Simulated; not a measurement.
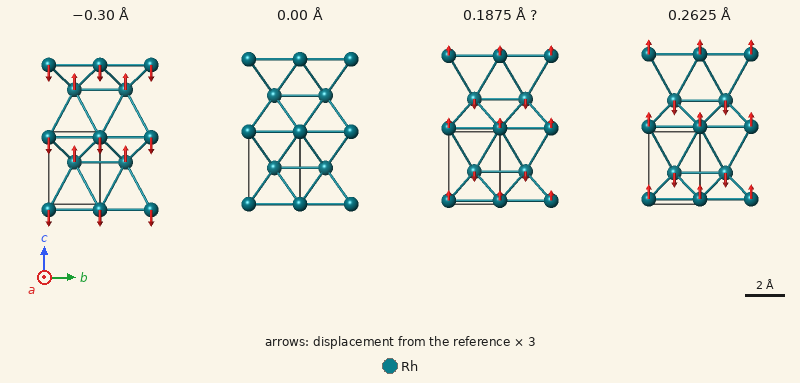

Crystalline Rh (Fm-3m): a normal mode of wave vector (0, 1/2, 1/2) of the primitive cell, folded into a doubled cell, is frozen in with the cell fixed, the amplitude being the largest displacement of an atom. The picture is a ball-and-stick view of the cell of the calculation, repeated 3 × 2 × 2 with one cell outlined, seen along the a axis. Red arrows: displacements from the reference.

All numbers below come from DFT PBE, scalar-relativistic, plane waves, PAW. (plane-wave cutoff 420 eV; k-point mesh 18 × 18 × 12; occupations gaussian; smearing width 0.15 eV; no spin polarisation). Energies (free energies at the smearing named) are counted from the cell as listed in its source, which wasn't relaxed.

```csv
largest displacement (Å),ΔE (eV/cell)
−0.3000,2.24
−0.1500,0.50
0.0000,0.00
0.0375,0.03
0.0750,0.12
0.1125,0.28
0.1875,?
0.2250,1.20
0.2625,1.68
```

Q: One row is withheld. What is its energy?

A: A straight line between the two neighbours gives 0.89 eV/cell. A cubic through the four nearest rows (0.0750, 0.1125, 0.2250, 0.2625) gives, with Lagrange weights, (−0.2000)(0.12) + (0.5000)(0.28) + (1.0000)(1.20) + (−0.3000)(1.68) = 0.81 eV/cell. The calculation gives 0.81 eV/cell, so the cubic is right to the digits shown and the straight line 0.08 eV/cell too high, as the curve bends upwards here.

The whole profile:

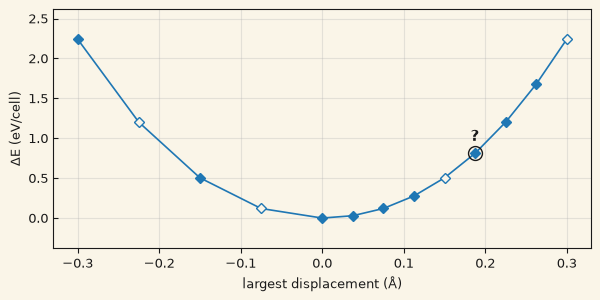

Wall time of the runs, where recorded: PBE single point (9 runs, 2 atoms), 4.1 to 6.6 s each; PBE phonon run, 24 s. They ran on 2 threads of Intel Xeon Platinum 8488C (Sapphire Rapids). Launch command: `dft run input.yaml --threads 2 --pin off --max-ram 5120MiB --backend cpu --events-out ev --progress --plain --runs-dir out`. This isn't a like-for-like benchmark. The hosts were shared with other jobs. The program was a development build.
